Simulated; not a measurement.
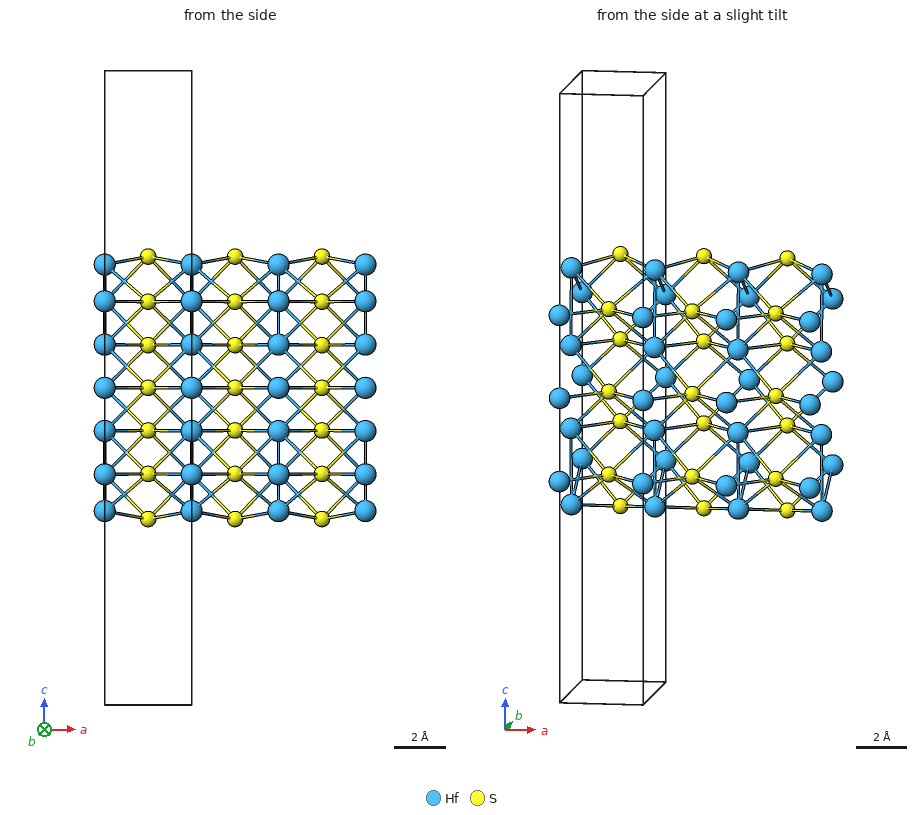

A ball-and-stick picture of a periodic slab, seen from the side and from the side at a slight tilt. The surface normal points up in side views; the box is the simulation cell. 3×1 cells are drawn in the plane, with atoms at the edges repeated.

The cell holds 7 Hf, 7 S. The slab was cut from bulk HfS (P-6m2).

Question: What is the slab's thickness, atom centre to atom centre?

Answer: About 10 Å from the lowest to the highest atom, with about 15 Å of vacuum to the next image.

Question: Count the planes and say what each contains, starting at the top.

Answer: Seven planes: HfS / HfS / HfS / HfS / HfS / HfS / HfS.

Question: Which (hkl) is this?

Answer: (1 1 0).

The calculation used DFT PBE, scalar-relativistic, plane waves, PAW, with wavefunction cutoff 420 eV, 10×6×1 k-mesh, Gaussian smearing of 0.1 eV, no spin polarisation.

Question: Estimate the work function for the two faces.

Answer: 3.66 eV on both faces.

It goes back to a structure listed in the Materials Project, from which, or from its relaxed cell, a slab was cut. The atoms were relaxed in a fixed cell with DFT PBE, scalar-relativistic, plane waves, PAW.

Run time: the PBE relaxation behind this (14 atoms in its input) needed 8.4 min on one thread of Intel Xeon 6975P-C (Granite Rapids), with a peak memory of 1.6 GiB. Launch command: `dft run input.yaml --threads 1 --pin off --max-ram 2560MiB --backend cpu --events-out ev --progress --plain --runs-dir out`. The host was shared with other jobs. The program was a development build.
